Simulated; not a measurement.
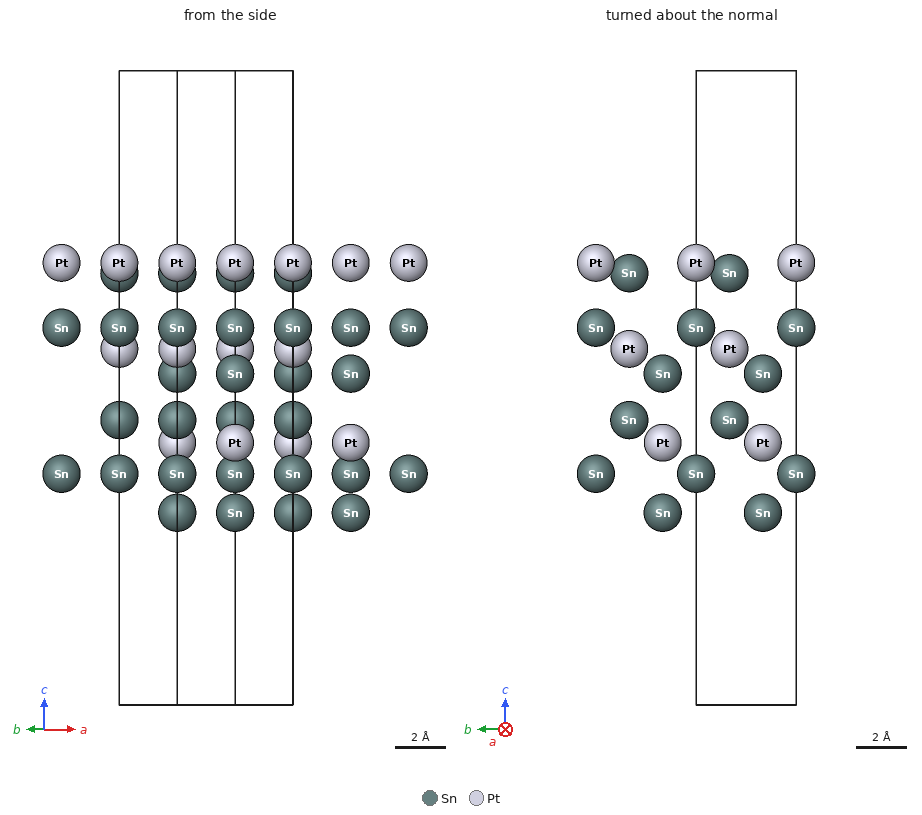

A spheres-only picture of a periodic slab, seen from the side and turned about the normal. The surface normal points up in side views; the box is the simulation cell. 2×2 cells are drawn in the plane, with atoms at the edges repeated.

The cell holds 6 Sn, 3 Pt. The slab was cut from bulk Sn2Pt (Fm-3m).

### How far does the slab extend along the normal?

About 10 Å from the lowest to the highest atom, with about 15 Å of vacuum to the next image.

### Give the Miller indices of the face.

(1 1 1).

All computed values are from DFT PBE, scalar-relativistic, plane waves, PAW. Settings: a basis cut at 420 eV, a 9×9×1 sampling of the Brillouin zone, Gaussian smearing of 0.1 eV, no spin polarisation.

### Estimate the work function for the two faces.

4.66 eV at the top and 4.19 eV at the bottom.

It derives from a structure as deposited in the Crystallography Open Database, from which, or from its relaxed cell, a slab was cut. The atoms were relaxed in a fixed cell with DFT PBE, scalar-relativistic, plane waves, PAW.

Run time: a run of the PBE relaxation behind this (9 atoms in its input) took 1.8 min of wall time on 4 threads of Arm Neoverse V2, with a peak memory of 1.3 GiB. The host was shared with other jobs. The program was a development build.
